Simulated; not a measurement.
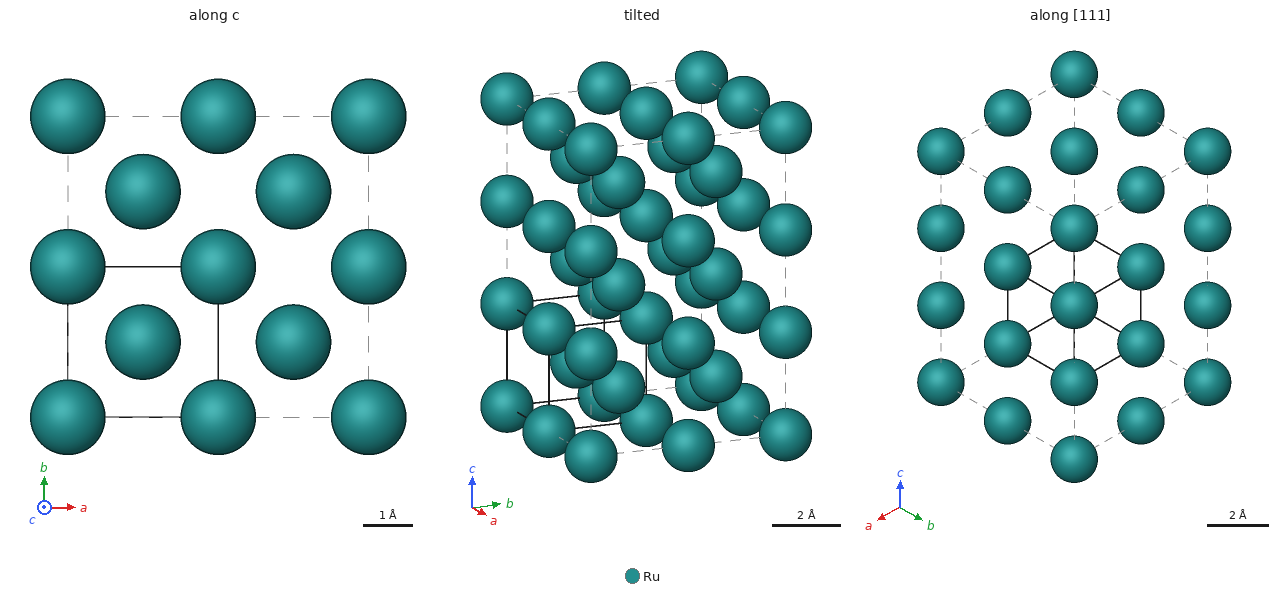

An orthographic spheres-only view of the structure, along the c axis, slightly off an axis and along [111]. The structure is repeated 2×2×3 times; solid lines mark one conventional unit cell.

Summary of the structure:

The element is ruthenium. The lattice is body-centred cubic and the space group Im-3m (No. 229). Among the common structure types it is body-centred cubic (W type). The cell holds two atoms. The Ru atoms are each bonded to eight Ru in a cubic arrangement at about 2.7 Å. Some metal-metal contacts may not be counted.

It goes back to a structure as deposited in the Crystallography Open Database, with elements exchanged, so it need not be a known form of the compound. The cell was then strained or its atoms displaced on purpose. The program was used for an electronic-structure calculation on it.

At this level of theory the cell isn't at rest (stretched, at -18 GPa), so its distances can differ from those at equilibrium, the more so the softer the solid.

Time and hardware: the PBE single point behind this took 1.3 s (wall time) on one thread (processor not recorded). The program was a development build.
